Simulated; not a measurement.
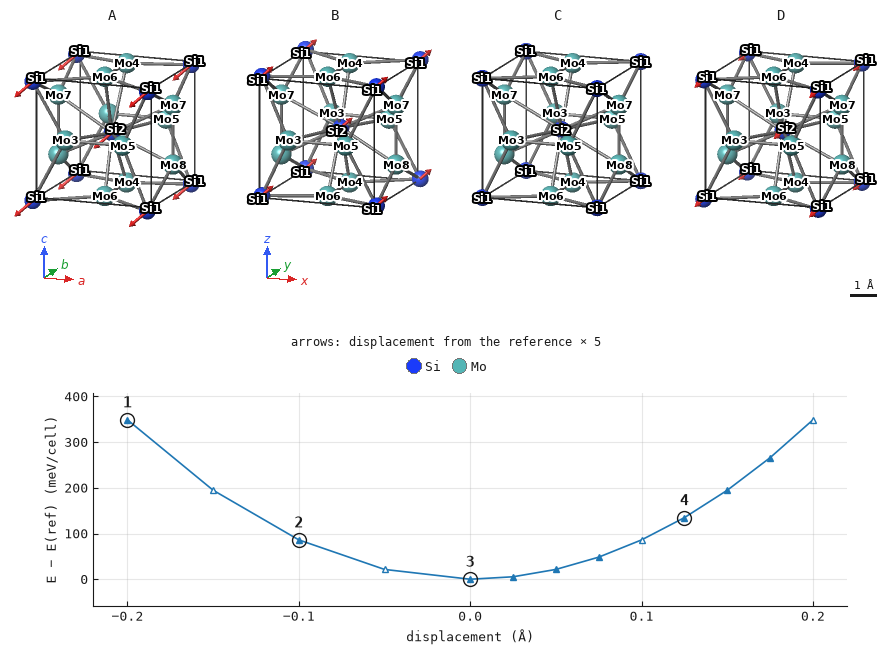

Energy scan for a crystal of SiMo3 (Pm-3n), in which the whole Si sublattice is shifted rigidly, along Cartesian [1 1 1], all else fixed. The frames are shuffled; the numbered points of the plot belong to them. Hollow markers are points alike by symmetry, not computed again. A ball-and-stick model of the cell of the calculation, seen slightly off an axis. Red arrows: displacements from the reference.

Computed with an electronic-structure code, DFT PBE, scalar-relativistic, plane waves, PAW. Set-up: plane-wave cutoff 420 eV; k-point mesh 8 × 8 × 8; occupations gaussian; smearing width 0.15 eV; no spin polarisation. Energies (free energies at the smearing named) are counted from the relaxed crystal.

### Match the frames to the points.

Point 1 is frame A (the displacement −0.20 Å, 349 meV/cell); 2 is frame D (the displacement −0.10 Å, 86 meV/cell); 3 is frame C (the displacement 0.00 Å, 0 meV/cell); 4 is frame B (the displacement 0.125 Å, 135 meV/cell). Of the computed points the lowest is at the displacement 0.00 Å, 0 meV/cell. The end points stand at 349 meV/cell (−0.20 Å) and 349 meV/cell (0.20 Å). The curvature at zero is about 17 eV/Å² per cell. The well is symmetric. The distortion takes the space group from Pm-3n to R3c.

Cost: 9 of the runs behind this (PBE single point; inputs of 8 atoms) needed 17 to 54 s of wall time each (median 38 s), on 2 threads of AMD EPYC (Zen 3). Launch command: `dft run input.yaml --threads 2 --pin off --max-ram 5120MiB --backend cpu --events-out ev --progress --plain --runs-dir out`. The hosts were shared with other jobs. The program was a development build.
